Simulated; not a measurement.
Al8Ga8HN16 (charge +1): geometry relaxation (part 2 of 4)

Al8Ga8HN16 (defect cell, 33 atoms in the cell, total charge +1); DFT PBE, scalar-relativistic, plane waves, PAW, no spin polarisation; cutoff 420 eV, 2×2×2 k-mesh, Gaussian smearing of 0.01 eV. The structure derives from a Materials Project entry. It belongs to a series of runs on one base structure; here: H interstitial, charge +1, atoms relaxed at the host's cell.

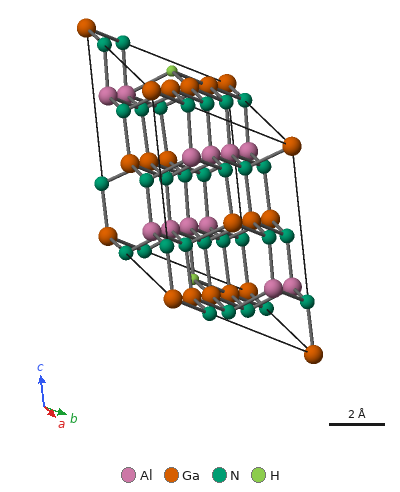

*The geometry at step 2 of the log (ball-and-stick view of the cell of the calculation, seen slightly off an axis).*

### Output, continued
```
--- Forces (eV/Å), atoms counted from 1 ---
  atom   1  Al     0.00163439     0.00128334    -0.00061465
  atom   2  Al     0.00037944    -0.00071970     0.00100370
  atom   3  Al     0.00011850     0.00028034     0.00065639
  atom   4  Al    -0.00109255     0.00010081    -0.00071038
  atom   5  Al     0.00109819     0.00009420    -0.00069347
  atom   6  Al    -0.00041648    -0.00077216     0.00102312
  atom   7  Al    -0.00011161     0.00027997     0.00064735
  atom   8  Al    -0.00162737     0.00128060    -0.00062982
  atom   9  Ga    -0.00003550     0.00453508    -0.00045600
  atom  10  Ga    -0.00000656    -0.00255036     0.00173345
  atom  11  Ga    -0.00002449    -0.00637294    -0.00345146
  atom  12  Ga    -0.00000474     0.00085416    -0.00001399
  atom  13  Ga    -0.00137832     0.00004463    -0.00124301
  atom  14  Ga    -0.00116599    -0.00026123     0.00043126
  atom  15  Ga     0.00115804    -0.00027974     0.00043180
  atom  16  Ga     0.00139732     0.00006009    -0.00125107
  atom  17  N     -0.00033893    -0.00037451    -0.00068048
  atom  18  N     -0.00113563     0.00015076     0.00066419
  atom  19  N      0.00034671     0.00056346    -0.00007851
  atom  20  N      0.00130872     0.00086520     0.00045208
  atom  21  N     -0.00131202     0.00086772     0.00044469
  atom  22  N      0.00114065     0.00013843     0.00066075
  atom  23  N     -0.00033603     0.00055382    -0.00007804
  atom  24  N      0.00035770    -0.00038859    -0.00068549
  atom  25  N     -0.00012005    -0.00014911     0.00053204
  atom  26  N     -0.00051291    -0.00022375     0.00015996
  atom  27  N      0.00052237    -0.00022857     0.00015375
  atom  28  N      0.00011075    -0.00013985     0.00053230
  atom  29  N      0.00000058     0.00018643    -0.00026884
  atom  30  N      0.00002925     0.01809890    -0.00795274
  atom  31  N     -0.00000261     0.00154335     0.00124925
  atom  32  N      0.00000316    -0.00254406    -0.00138950
  atom  33  H      0.00001529    -0.01689246     0.00924722
  max |Σ_I F_I| component: 1.74e-4 eV/Å
--- Charged-cell corrections in eV (Makov–Payne, q = +1.000 e, ε = [9.624, 9.624, 9.669]) ---
  F (periodic)     = -40761.284846  (uncorrected; the corrections below are reported, never added to it)
  E_corr1          = +0.303728  (monopole, q²α_M/2ε̄L, of the cell on which ε is isotropic)
  F Makov-Payne    = -40760.981118  (F + E_corr1; no measured alignment; for a localised charge, not one spread in a band: unchecked)
  no potential alignment in this run, which stands beside a crystal: run the host's input off dft write-host-input, and read the two finished runs by dft place-levels (neither reads a slab, a wire or a sheet, whose cell leaves a vacuum)
--- Band table (eV) ---
  k-point 0: bands = ["-7.7784", "-6.6190", "-6.5920", "-6.5853", "-6.2645", "-6.1350", "-6.0862", "-6.0492", "-5.9970", "-5.9518", "-5.9278", "-5.8872", "-5.8793", "-5.8615", "-5.8458", "-5.8297", "-5.2265", "-5.2210", "-5.1927", "-5.0134", "-4.9787", "-4.9562", "-4.9533", "-4.8789", "-4.8712", "-4.8293", "-4.7680", "-4.7616", "-4.7600", "-4.7490", "-4.7447", "-4.7425", "-4.7162", "-4.7159", "-4.6964", "-4.6791", "-4.6580", "-4.6565", "-4.6550", "-4.6495", "-4.6369", "-4.6352", "-4.6278", "-4.6163", "-4.4181", "-3.8780", "-3.8434", "-3.8132", "-3.7693", "-3.7408", "-3.7256", "-3.7117", "-3.6583", "-3.6034", "-3.5934", "-3.5421", "1.4702", "2.4078", "2.4699", "2.5383", "2.6445", "2.7707", "2.7761", "2.8168", "3.1359", "3.1610", "3.2396", "3.2658", "4.0007", "4.5447", "4.5479", "4.5690", "4.7150", "5.2179", "5.2411", "5.3160", "5.3625", "5.4226", "5.4972", "5.5013", "5.5152", "5.5254", "5.5505", "5.5588", "6.2604", "6.3982", "6.5035", "6.5087", "6.5270", "6.5509", "6.5720", "6.5855", "6.6123", "6.6463", "6.6965", "6.7057", "7.4226", "7.6014", "7.6382", "7.7059", "7.7259", "7.7315", "7.7444", "7.7709", "12.3242", "12.9178", "12.9936", "13.0444", "13.2224", "13.4118", "13.5207", "13.6115", "13.6545", "13.7426", "13.8281", "13.8388", "13.8838", "13.9207", "13.9497", "13.9803", "15.1299", "15.8428", "15.9685", "16.0458", "16.2672", "16.3961", "16.4362", "16.4369", "17.3588", "17.3627", "17.4248", "17.4582", "17.4865", "18.0483", "18.0847", "18.0856", "18.4178"]
  k-point 1: bands = ["-7.7949", "-6.8233", "-6.3529", "-6.3445", "-6.2910", "-6.1850", "-6.1684", "-6.1023", "-6.0359", "-5.9608", "-5.9533", "-5.8883", "-5.8750", "-5.8547", "-5.8256", "-5.8088", "-5.2267", "-5.2203", "-5.1913", "-5.0153", "-4.9805", "-4.9602", "-4.9559", "-4.8826", "-4.8624", "-4.8443", "-4.7903", "-4.7704", "-4.7673", "-4.7612", "-4.7335", "-4.6998", "-4.6935", "-4.6913", "-4.6828", "-4.6800", "-4.6778", "-4.6728", "-4.6618", "-4.6532", "-4.6341", "-4.6054", "-4.4686", "-4.4659", "-4.4359", "-4.2883", "-4.1495", "-4.0392", "-3.9225", "-3.7835", "-3.6391", "-3.5754", "-3.5287", "-3.5083", "-3.3900", "-3.3808", "1.3858", "2.0455", "2.3251", "2.6434", "2.7147", "2.8134", "2.9912", "3.0307", "3.0915", "3.2944", "3.4545", "3.6403", "4.2589", "4.3175", "4.3377", "4.4585", "4.4729", "4.5284", "4.5483", "4.9693", "5.3199", "5.4263", "5.5120", "5.7638", "6.0431", "6.1348", "6.1964", "6.2110", "6.2938", "6.3042", "6.3243", "6.3977", "6.4254", "6.4443", "6.4901", "6.5126", "6.5561", "6.7692", "7.1055", "7.1433", "7.1512", "7.2844", "7.2888", "7.3445", "7.4411", "7.4994", "7.7174", "7.7281", "11.8434", "12.3599", "12.5970", "12.7774", "13.1478", "13.8006", "13.9186", "13.9206", "14.0152", "14.0270", "14.2277", "14.4712", "14.5819", "14.6327", "14.9704", "15.0847", "15.1018", "15.7807", "15.9379", "16.0811", "16.2198", "16.2401", "16.2521", "16.3601", "16.5074", "16.5585", "17.3106", "17.5583", "17.6003", "17.6264", "17.6680", "17.8577", "18.1451"]
  k-point 2: bands = ["-7.7952", "-6.8243", "-6.4308", "-6.3355", "-6.2426", "-6.2011", "-6.0984", "-6.0598", "-6.0279", "-6.0092", "-5.9554", "-5.8955", "-5.8755", "-5.8502", "-5.8320", "-5.8179", "-5.2267", "-5.2209", "-5.1907", "-5.0187", "-4.9811", "-4.9658", "-4.9428", "-4.8895", "-4.8622", "-4.8460", "-4.7823", "-4.7643", "-4.7562", "-4.7522", "-4.7340", "-4.7215", "-4.7065", "-4.7052", "-4.6898", "-4.6829", "-4.6749", "-4.6626", "-4.6563", "-4.6374", "-4.6278", "-4.6259", "-4.6148", "-4.4243", "-4.3778", "-4.2176", "-4.1867", "-4.0658", "-3.8523", "-3.7700", "-3.6333", "-3.5795", "-3.5543", "-3.4878", "-3.4370", "-3.3827", "1.4092", "2.0826", "2.3926", "2.6391", "2.6887", "2.7809", "2.8828", "3.0013", "3.0175", "3.3273", "3.6302", "3.6964", "3.9162", "4.2115", "4.2769", "4.5061", "4.6072", "4.6651", "4.7091", "5.0910", "5.2994", "5.3622", "5.4400", "5.7895", "6.0683", "6.1125", "6.1751", "6.1986", "6.2251", "6.2462", "6.3798", "6.3949", "6.4139", "6.4512", "6.4734", "6.5137", "6.5358", "6.7928", "7.0650", "7.1616", "7.2455", "7.2598", "7.2727", "7.4283", "7.4556", "7.5291", "7.5987", "7.7241", "11.9916", "12.1041", "12.5423", "12.8022", "13.1590", "13.8052", "13.8688", "13.9146", "14.0145", "14.2048", "14.3462", "14.5290", "14.6389", "14.7108", "14.8105", "15.1046", "15.1726", "15.6322", "15.9773", "16.0681", "16.1345", "16.2010", "16.2394", "16.3958", "16.6133", "16.6893", "17.1133", "17.4761", "17.5391", "17.5871", "17.7633", "17.9206", "18.0441"]
  k-point 3: bands = ["-7.7952", "-6.8242", "-6.4308", "-6.3355", "-6.2426", "-6.2011", "-6.0984", "-6.0598", "-6.0279", "-6.0092", "-5.9554", "-5.8955", "-5.8755", "-5.8502", "-5.8320", "-5.8179", "-5.2267", "-5.2209", "-5.1907", "-5.0187", "-4.9811", "-4.9658", "-4.9428", "-4.8895", "-4.8622", "-4.8460", "-4.7823", "-4.7643", "-4.7562", "-4.7522", "-4.7340", "-4.7215", "-4.7065", "-4.7052", "-4.6898", "-4.6829", "-4.6749", "-4.6626", "-4.6563", "-4.6374", "-4.6278", "-4.6259", "-4.6148", "-4.4243", "-4.3778", "-4.2176", "-4.1867", "-4.0658", "-3.8523", "-3.7700", "-3.6333", "-3.5795", "-3.5543", "-3.4878", "-3.4370", "-3.3827", "1.4092", "2.0826", "2.3926", "2.6391", "2.6887", "2.7809", "2.8828", "3.0013", "3.0175", "3.3273", "3.6302", "3.6964", "3.9162", "4.2115", "4.2769", "4.5061", "4.6072", "4.6651", "4.7091", "5.0910", "5.2994", "5.3622", "5.4400", "5.7895", "6.0683", "6.1125", "6.1751", "6.1986", "6.2251", "6.2462", "6.3798", "6.3949", "6.4139", "6.4512", "6.4734", "6.5137", "6.5358", "6.7928", "7.0650", "7.1616", "7.2455", "7.2598", "7.2727", "7.4283", "7.4556", "7.5291", "7.5987", "7.7241", "11.9916", "12.1041", "12.5423", "12.8022", "13.1590", "13.8052", "13.8688", "13.9146", "14.0145", "14.2048", "14.3462", "14.5290", "14.6389", "14.7108", "14.8105", "15.1046", "15.1726", "15.6322", "15.9773", "16.0681", "16.1345", "16.2010", "16.2394", "16.3958", "16.6133", "16.6893", "17.1133", "17.4761", "17.5391", "17.5871", "17.7633", "17.9206", "18.0441"]
--- Relaxed structure (16 steps of the walk, 16 accepted, 0 SCFs on fresh bases) ---
  F+E_penalty+E_count = -40761.28484637 eV   max|allowed force component| = 1.810e-2 eV/Å
  atoms:
    - { symbol: Al, position: [0.5019680363672865, 0.25709684802994714, 0.2506004630312012] }
    - { symbol: Al, position: [0.2630635505629967, 0.5237998364457899, 0.26563872150382484] }
    - { symbol: Al, position: [0.749641592076554, 0.004869798525550972, 0.24787896373081855] }
    - { symbol: Al, position: [1.0023156877933135, 0.7567612886392965, 0.2518571313993612] }
    - { symbol: Al, position: [0.7498659551313415, 0.5043119416735254, 0.7469583759165188] }
    - { symbol: Al, position: [0.9968321055176707, 0.25756913675815435, 0.7331769466402034] }
    - { symbol: Al, position: [0.5011703042611753, 0.7563987577659748, 0.7509366613156503] }
    - { symbol: Al, position: [0.2507752645234793, 0.005904508084061705, 0.7482151256142258] }
    - { symbol: Ga, position: [0.7404716358682011, 0.25608447240458154, -0.0005924165545293987] }
    - { symbol: Ga, position: [0.5025981632578609, 0.5081028925772739, -0.0005923843704900245] }
    - { symbol: Ga, position: [-0.005657283839276455, -0.014210332606226254, -0.0005925127298080168] }
    - { symbol: Ga, position: [0.2523496136090754, 0.756278799561235, -0.000592265553630909] }
    - { symbol: Ga, position: [0.001927051516457702, 0.5091093050136763, 0.49947190229378075] }
    - { symbol: Ga, position: [0.2524785406553672, 0.2573247952864907, 0.49891852419772537] }
    - { symbol: Ga, position: [0.7529677411870437, 0.7578140570607184, 0.4998967864980097] }
    - { symbol: Ga, position: [0.5018630185684042, 0.009045152832113818, 0.4993437769265018] }
    - { symbol: N, position: [0.7477728133903896, 0.251079394057735, 0.2487048962529191] }
    - { symbol: N, position: [0.49570759477467763, 0.5015309054238116, 0.24960403925385166] }
    - { symbol: N, position: [0.9947345352824674, 0.9999825091404024, 0.25191533751415923] }
    - { symbol: N, position: [0.24633262402337902, 0.7544975466301083, 0.2507156905478344] }
    - { symbol: N, position: [0.9950244685324627, 0.5031898468456111, 0.7480998621615924] }
    - { symbol: N, position: [0.24551092514211947, 0.25133483393193057, 0.7492114396067426] }
    - { symbol: N, position: [0.7422266872689179, 0.7474750119269155, 0.7469000105519876] }
    - { symbol: N, position: [0.4984755338842827, 1.001782456037474, 0.7501107358428911] }
    - { symbol: N, position: [0.5069353515669507, 0.2624676017601872, 0.4987492815827404] }
    - { symbol: N, position: [0.2573024513202102, 0.513764634274787, 0.5020640607035602] }
    - { symbol: N, position: [0.7546461998701534, 0.011108494030244859, 0.496751649206953] }
    - { symbol: N, position: [0.007593933015749205, 0.7631261549007621, 0.5000661937809232] }
    - { symbol: N, position: [0.7604711335415515, 0.5113020295008027, 0.9994077451843005] }
    - { symbol: N, position: [0.027719947139544565, 0.26448458301545974, 0.9994081793333807] }
    - { symbol: N, position: [0.5073233481584809, 0.7620312291750697, 0.9994077907361795] }
    - { symbol: N, position: [0.2561140371820838, 0.01294044897204083, 0.9994077597666489] }
    - { symbol: H, position: [0.16031586514962887, 0.25672257362449385, -0.0005916513860270863] }
```

### Trajectory as extended XYZ (Å, eV, eV/Å), 16 frames, from step=1 to step=16
```
33
Lattice="0.0000 -6.3365 4.4631 0.0000 6.3365 4.4631 -6.3365 0.0000 -4.4631" Properties=species:S:1:pos:R:3:forces:R:3 step=1 energy=-40758.25016
Al   -1.5858   -1.5930    2.2242    0.0307  -0.4333  -0.3106
Al   -1.5413    1.5769    2.2307   -1.6556   0.1383  -0.4836
Al   -1.5876   -4.7514    2.2351   -0.3445   0.0253   0.0688
Al   -1.5860   -1.5735    6.6872    0.1188   0.2703  -0.2312
Al   -4.7448   -1.5734    2.2243   -0.0817   0.2856  -0.2603
Al   -4.7517   -4.7283    2.2459    1.0745  -0.5656  -0.9348
Al   -4.7430    1.5850    2.2354    0.3664  -0.0458   0.0465
Al   -4.7448   -1.5930   -2.2391   -0.0920  -0.1210  -0.1473
Ga    0.0029   -3.1585    4.4465   -0.0119   0.5045  -0.1453
Ga   -0.0181    0.0264    4.4403    0.1146  -0.8652   0.7174
Ga    0.0029   -0.0080   -0.0168    0.0395  -0.3598  -0.0803
Ga    0.0254    3.1406    4.4486   -0.2831   0.8778   0.6843
Ga   -3.1547    3.1711    0.0026    0.2549  -0.1779   0.2759
Ga   -3.1546   -0.0008    0.0031    0.1480   0.1710   0.3014
Ga   -3.1762   -0.0007    4.4660   -0.3633   0.1555   0.3308
Ga   -3.1761   -3.1656    0.0030   -0.1008  -0.1435   0.2191
N    -1.5822   -3.1680    3.2909    0.0168  -0.0383   0.0701
N    -1.6428   -0.0425    3.2849    0.8228   0.8777  -0.0749
N    -1.5825    0.0015    7.7540    0.0001   0.0304   0.0775
N    -1.6067    3.2031    3.2926    0.4740  -0.8444  -0.0503
N    -4.7124   -3.1621    3.2725   -0.3468   0.0083   0.2846
N    -4.7212   -0.0104   -1.1684   -0.4658   0.4558  -0.1860
N    -4.7485    0.0014    3.2909   -0.0664  -0.0198   0.1044
N    -4.7485    3.1688    3.2911   -0.0167  -0.0053   0.0601
N    -3.1654   -1.5833    1.1636   -0.0231  -0.0282  -0.0073
N    -3.1608    1.5852    1.1675    0.1789   0.0212   0.0159
N    -3.1701   -4.7515    1.1680    0.0148   0.0104  -0.0565
N    -3.1653    4.7532    1.1634   -0.0473  -0.0093   0.0375
N    -6.3337   -1.5842    1.1649   -0.0213   0.1656  -0.2130
N    -6.3268    1.5970   -3.3329    0.1108  -0.2263   0.7435
N    -6.3363    1.5818    1.2083    0.0386   0.0281  -0.6284
N    -6.3336   -1.5822   -3.2981    0.0738  -0.1273  -0.1876
H     0.0095    1.5890    3.3179    0.0421  -0.0148  -0.0406
33
Lattice="0.0000 -6.3365 4.4631 0.0000 6.3365 4.4631 -6.3365 0.0000 -4.4631" Properties=species:S:1:pos:R:3:forces:R:3 step=2 energy=-40758.53361
Al   -1.5852   -1.5918    2.2297    0.0550  -0.2067  -0.1824
Al   -1.6052    1.5791    2.1966   -0.7569   0.0623  -0.0651
Al   -1.5792   -4.7511    2.2387   -0.1419  -0.0023  -0.0062
Al   -1.5847   -1.5758    6.6930    0.0695   0.1406  -0.1431
Al   -4.7445   -1.5705    2.2269   -0.0713   0.0581  -0.1172
Al   -4.7079   -4.7330    2.2102    0.4607  -0.3591  -0.3917
Al   -4.7495    1.5838    2.2403    0.1141   0.0111  -0.0250
Al   -4.7451   -1.5935   -2.2349   -0.0728  -0.0084  -0.0837
Ga    0.0031   -3.1595    4.4578    0.0071   0.2975  -0.0839
Ga   -0.0029   -0.0044    4.4687    0.0246  -0.3702   0.3318
Ga    0.0021   -0.0110   -0.0089    0.0166  -0.1990  -0.0095
Ga    0.0129    3.1747    4.4705   -0.1155   0.3657   0.3279
Ga   -3.1585    3.1746    0.0015    0.0559  -0.0760   0.0846
Ga   -3.1649   -0.0022    0.0008    0.0737   0.0740   0.0919
Ga   -3.1649   -0.0013    4.4617   -0.1806   0.0557   0.1788
Ga   -3.1669   -3.1653   -0.0001   -0.0459  -0.0610   0.0869
N    -1.5795   -3.1684    3.2982   -0.0076  -0.0168   0.0470
N    -1.6074   -0.0162    3.2832    0.3573   0.4778  -0.0461
N    -1.5837    0.0015    7.7613    0.0228   0.0146   0.0466
N    -1.5943    3.1772    3.2838    0.2329  -0.4286  -0.0142
N    -4.7306   -3.1708    3.2745   -0.1608   0.0523   0.1831
N    -4.7353    0.0052   -1.1804   -0.2280   0.2097  -0.0445
N    -4.7494    0.0010    3.3000   -0.0097   0.0111   0.0312
N    -4.7492    3.1681    3.2989   -0.0039  -0.0089   0.0431
N    -3.1648   -1.5842    1.1652   -0.0087   0.0093   0.0059
N    -3.1980    1.5864    1.1427    0.3557  -0.0134   0.2313
N    -3.1356   -4.7518    1.1460   -0.2161   0.0239   0.1403
N    -3.1649    4.7549    1.1673   -0.0095  -0.0192  -0.0045
N    -6.3335   -1.5959    1.1769    0.0020   0.2682  -0.2243
N    -6.3340    1.5889   -3.3004    0.1078  -0.0912   0.4168
N    -6.3343    1.5858    1.1890    0.0241  -0.0152  -0.2944
N    -6.3332   -1.5706   -3.2857    0.0211  -0.2531  -0.2341
H     0.0080    1.5866    3.2953    0.0285  -0.0028  -0.2768
```

Time and hardware: the PBE relaxation behind this (33 atoms in its input) took 3 min (wall time) on 4 threads of Intel Xeon at 2.7 GHz, with a peak memory of 1.3 GiB. The command was `dft run input.yaml --threads 4 --pin off --max-ram 10240MiB --backend cpu --events-out ev --progress --plain --runs-dir out`. The machine was shared with other jobs. The program was a development build.
